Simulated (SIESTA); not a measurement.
## A series of single points on MgO2

System: MgO2 (R-3m, 3 atoms in the cell).
Method: Kohn-Sham DFT of a periodic cell, LDA, PseudoDojo 0.4 standard, converted to PSML, no spin polarisation (SIESTA 5.4.2).

The 7 runs differ only in the geometry, by an even scaling of the cell at fixed fractional positions. The structure derives from a Materials Project entry.

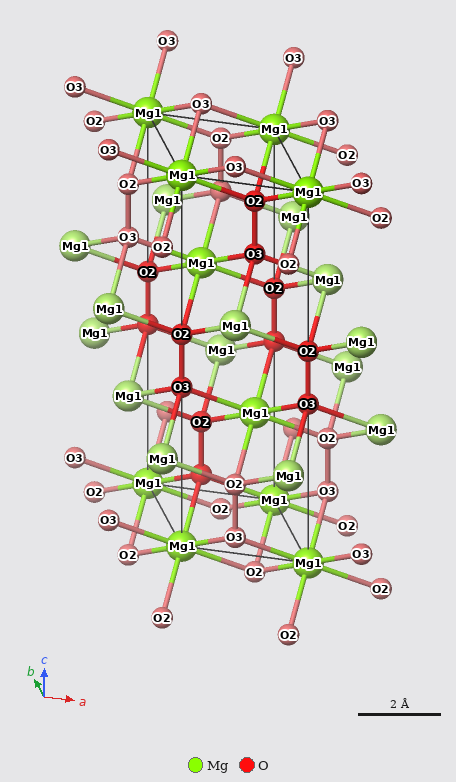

Figure 1. The structure of run 4 (ball-and-stick view of the cell 3 times as large as that of the calculation, set on its symmetry axes, seen at an oblique angle; neighbours outside the cell are drawn fainter; atoms are numbered from 1 in the order of the input). An atom can appear more than once, as a periodic image.

## Input of run 4
```
SystemName                      MgO2
SystemLabel                     MgO2
NumberOfSpecies                 2
NumberOfAtoms                   3
%block ChemicalSpeciesLabel
  1  12 Mg
  2   8 O
%endblock ChemicalSpeciesLabel

LatticeConstant                 1.0 Ang
%block LatticeVectors
     1.6047610160     0.9265092046     3.4939788749
    -1.6047610160     0.9265092046     3.4939788749
     0.0000000000    -1.8530184092     3.4939788749
%endblock LatticeVectors
AtomicCoordinatesFormat         Fractional
%block AtomicCoordinatesAndAtomicSpecies
     0.0000000000     0.0000000000     0.0000000000  1  Mg
     0.5712140000     0.5712140000     0.5712140000  2  O
     0.4287860000     0.4287860000     0.4287860000  2  O
%endblock AtomicCoordinatesAndAtomicSpecies

%block kgrid.MonkhorstPack
   10   0   0  0.0
    0  10   0  0.0
    0   0  10  0.0
%endblock kgrid.MonkhorstPack
XC.Functional                   LDA
XC.Authors                      PW92
PAO.BasisSize                   DZP
PAO.EnergyShift                 0.003 Ry
Mesh.Cutoff                     800 Ry
OccupationFunction              FD
ElectronicTemperature           0.05 eV
MaxSCFIterations                120
SCF.MustConverge                false
SCF.Mixer.Method                Pulay
SCF.Mixer.Weight                0.25
SCF.Mixer.History               8
SCF.DM.Tolerance                5.0e-05
SCF.H.Tolerance                 1.0e-03 eV
WriteForces                     true
Charge.Mulliken                 end
BandLinesScale                  ReciprocalLatticeVectors
%block BandLines
    1    0.000000   0.000000   0.000000  \Gamma
   12    0.500000   0.000000   0.000000  L
    8    0.500000   0.213545  -0.213545  B1
    1    0.786455   0.500000   0.213545  B
   11    0.500000   0.500000   0.500000  Z
    9    0.000000   0.000000   0.000000  \Gamma
   14    0.356772   0.000000  -0.356772  X
    1    0.643228   0.356772   0.000000  Q
    6    0.500000   0.500000   0.000000  F
    3    0.643228   0.643228   0.213545  P1
   10    0.500000   0.500000   0.500000  Z
    1    0.500000   0.000000   0.000000  L
    6    0.786455   0.356772   0.356772  P
%endblock BandLines
%block PAO.Basis
  Mg 4
  n=2 0 2
    2.614 0.000
  n=3 0 2
    8.196 0.000
  n=2 1 2
    2.949 0.000
  n=3 1 1
    8.196
%endblock PAO.Basis
```

Command:
```bash
siesta MgO2.fdf > MgO2.out 2>&1
```

Lattice vectors (Å) and fractional positions of run 4:
```
   1.604761    0.926509    3.493979
  -1.604761    0.926509    3.493979
   0.000000   -1.853018    3.493979
Mg  0.000000  0.000000  0.000000
O   0.571214  0.571214  0.571214
O   0.428786  0.428786  0.428786
```

Run 5 has the same physical settings and fractional positions; its lattice vectors (Å) are:
```
   1.615389    0.932645    3.517118
  -1.615389    0.932645    3.517118
   0.000000   -1.865290    3.517118
```

## Results, with one run withheld

| run | volume per atom (Å³) | free energy per atom, from the lowest run given (meV) | pressure (GPa) | gap on the mesh (eV) |
| --- | --- | --- | --- | --- |
| 1 | 9.766 | 0.03 | 1.63 | 2.48 |
| 2 | 9.974 | 0.00 | −1.50 | 2.34 |
| 3 | 10.182 | 3.81 | −4.34 | 2.21 |
| 4 | 10.390 | 11.10 | −6.86 | 2.08 |
| 5 | 10.598 | ? | ? | ? |
| 6 | 10.805 | 34.79 | −11.22 | 1.85 |
| 7 | 11.013 | 50.57 | −13.06 | 1.74 |

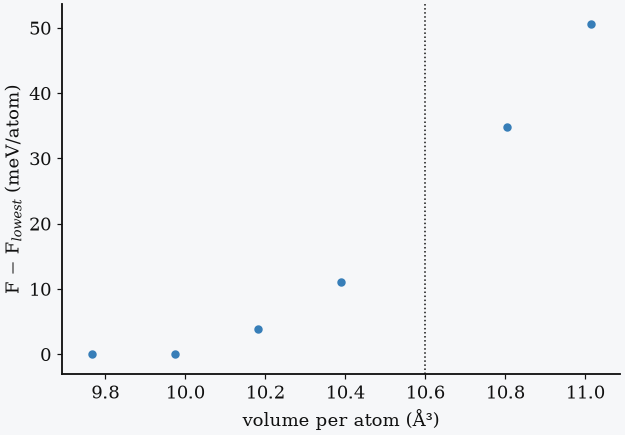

Figure 2. Free energy per atom of the runs given; the dotted line marks run 5.

What should run 5 give?

A cubic polynomial in V^(−2/3) (the Birch–Murnaghan form), fitted to the 6 runs given, misses them by at most 0.02 meV per atom. With x = V^(−2/3) − 0.21070 Å⁻², it reads F = 9.0465 − 2889.3 x + 2.1855e+05 x² + 10915 x³ (meV per atom). At run 5 it gives 21.57 meV per atom, and the run itself gives 21.52. The slope of the fit gives a pressure −dF/dV of −9.17 GPa there, and the run prints −9.18 GPa. The fit has its minimum at 9.872 Å³ per atom, where V d²F/dV² gives 149 GPa. Cell shape and fractional positions are held, so this is the stiffness under even scaling; the relaxed bulk modulus wasn't computed. The gap on the mesh goes, without turning, from 2.48 eV in run 1 to 1.74 eV in run 7; run 5 has 1.96 eV. These are gaps of this functional on this mesh, which can miss the band edges; they aren't the measured gap.

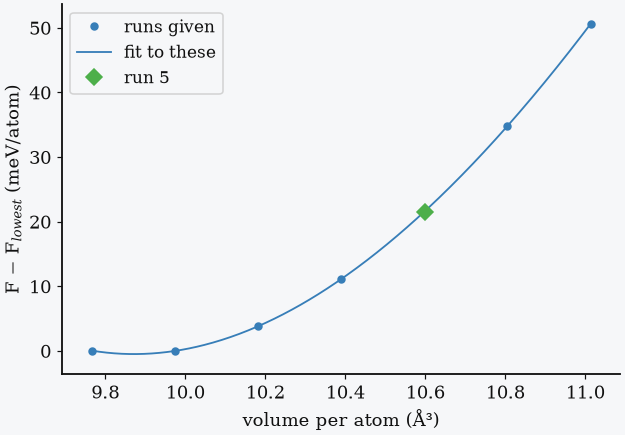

Figure 3. The fit and the withheld run.

## Some lines of the output (run 5)
```
[...]
outcell: Cell volume (Ang**3)        :     31.7930
stepf: Fermi-Dirac step function
siesta: Etot    =     -2510.185678
siesta: FreeEng =     -2510.185678
        iscf     Eharris(eV)        E_KS(eV)     FreeEng(eV)     dDmax    Ef(eV) dHmax(eV)
siesta: E_KS(eV) =            -2511.2326
siesta: E_KS - E_eggbox =     -2511.2326
siesta: Etot    =     -2511.232572
siesta: FreeEng =     -2511.232572
siesta:         Fermi =      -5.654146
siesta: Cell volume =         31.793021 Ang**3
    Orbital volume contribution        =           1.588727 eV
```

Notes: Points of doubt noted for this run: mulliken charges of long orbitals. With a small basis of atomic orbitals these values can differ much from converged plane-wave results.

Wall times with 3 atoms in the input: LDA band structure, 49 s; LDA single point (6 runs), 48 to 53 s each. They ran on one thread of Arm Neoverse V1. Launch command of the longest: `siesta < MgO2.fdf > MgO2.out 2>&1`. Each time covers all that its run computed. The hosts were shared with other jobs, which can slow a run.
